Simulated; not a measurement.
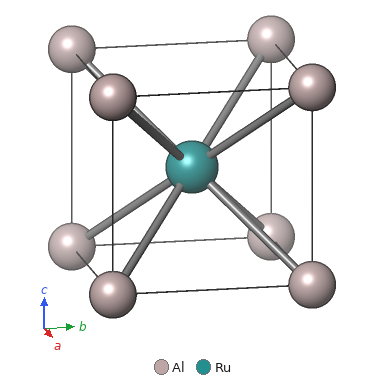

System: AlRu, space group Pm-3m (No. 221). The picture shows the cell.

Starting cell:
```
CELL_PARAMETERS angstrom
3.00408 0.00000 0.00000
0.00000 3.00408 0.00000
0.00000 0.00000 3.00408
ATOMIC_POSITIONS crystal
Al 0.00000 0.00000 0.00000
Ru 0.50000 0.50000 0.50000
```

Computed with an electronic-structure code: all atoms of one element of a crystal moved along a line, all else fixed, by plane-wave density functional theory with PAW datasets, free energies less that of the undisturbed cell; scalar-relativistic. Level: PBE, no spin polarisation.

```json
{"setting": "wave cutoff", "value": "420 eV"}
{"setting": "k mesh", "value": "20×20×20"}
{"setting": "occupations", "value": "Gaussian"}
{"setting": "smearing width", "value": "0.15 eV"}
{"setting": "k shift", "value": "(0, 0, 0) (mesh steps)"}
{"setting": "start", "value": "relaxed"}
{"setting": "moved element", "value": "Ru"}
{"setting": "direction", "value": "(0, 0, 1) (Cartesian unit vector)"}
```

The points at displacement −0.075, −0.025, 0.05 and 0.1 follow from computed ones by symmetry.

What does the calculation give for the energy change and force along the direction (sum over moved atoms) against displacement? The displacement takes the values −0.1000, −0.0750, −0.0500, −0.0250, 0.0000, 0.0125, 0.0250, 0.0375, 0.0500, 0.0625, 0.0750, 0.0875, 0.1000 Å.

The energy rises on both sides of the starting structure, which is therefore the lowest of these points. The energy change is 0.0370 eV/cell at displacement −0.1000 Å and 0.0370 eV/cell at 0.1000 Å; the lowest computed point is at displacement 0.0000 Å (0.0000 eV/cell), and no other minimum shows. The force along the direction (sum over moved atoms) falls from 0.74 eV/Å at displacement −0.1000 Å to −0.74 eV/Å at 0.1000 Å, and changes sign near 0.000 Å. The harmonic force constant k (E = k x²/2 near the start) is 7.42 eV/Å².

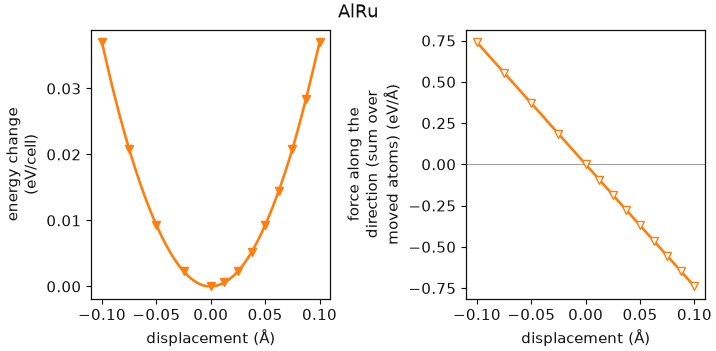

Run times: 9 of the runs behind this (PBE single point; inputs of 2 atoms) took 6.6 to 30 s of wall time each (median 20 s), on one thread of Arm Neoverse V2. Launch command: `dft run input.yaml --threads 1 --pin off --max-ram 2560MiB --backend cpu --events-out ev --progress --plain --runs-dir out`. The hosts were shared, and the program was a development build.
